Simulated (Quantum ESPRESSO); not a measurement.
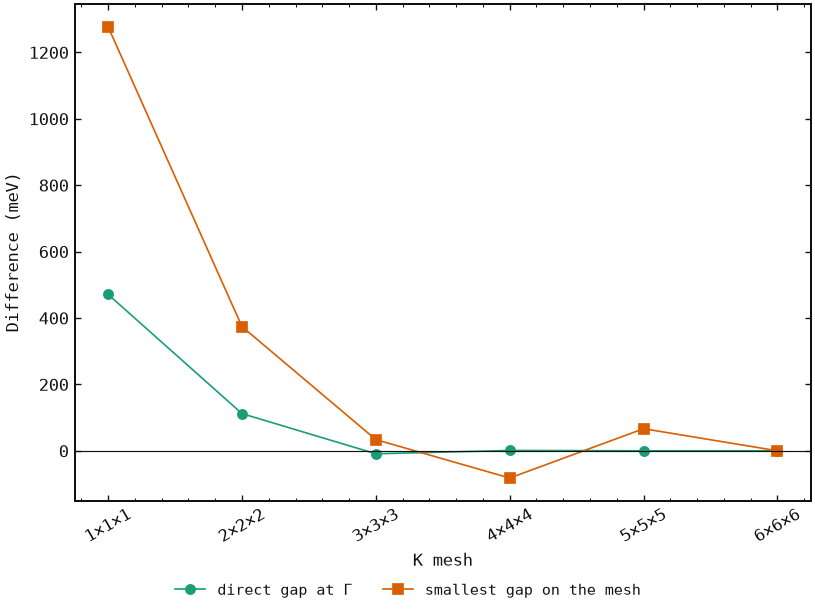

Gaps of CeO2, space group P1, 3 atoms in the cell, atoms moved at random, drawn with an rms of 0.05 Å (a = 3.82 Å, b = 3.82 Å, c = 3.82 Å, α = 60.00°, β = 60.00°, γ = 60.00°) as the k mesh is raised, all else fixed. The plot shows differences from the last run. Method: PBEsol, JTH 2.0 LDA, collinear spin, ferromagnetic start that ends with little or no moment, no spin-orbit coupling, 680 eV cutoff, cold smearing of 0.05 eV (Quantum ESPRESSO 7.5).

How well are these gaps converged with the k mesh?

The direct gap at Γ starts +471 meV from the last run and stays within 10 meV of it from 3×3×3 on. The smallest gap on the mesh also hangs on how near the points fall to the band edges: over the last three meshes it lies between 1.961 and 2.110 eV, so it isn't settled to 10 meV.

| k mesh | direct gap at Γ (eV) | smallest gap on the mesh (eV) |
| --- | --- | --- |
| 1×1×1 | 3.320 | 3.320 |
| 2×2×2 | 2.961 | 2.417 |
| 3×3×3 | 2.840 | 2.077 |
| 4×4×4 | 2.850 | 1.961 |
| 5×5×5 | 2.849 | 2.110 |
| 6×6×6 | 2.849 | 2.043 |

The potentials were made for another functional. The magnetic or orbital state may not be the lowest. Spin-orbit coupling is left out, which matters for Ce. Semilocal functionals put the empty 4f levels of Ce too low. LDA, GGA and most meta-GGA functionals understate gaps.

Timing: 6 timed runs behind this (PBEsol single point; inputs of 3 atoms) took 91 s to 9.2 min of wall time each (median 3.5 min), on one thread of Arm Neoverse N1. Launch command: `OMP_NUM_THREADS=1 pw.x -in pw.in > pw.out`. The hosts were shared, so the times are rough.
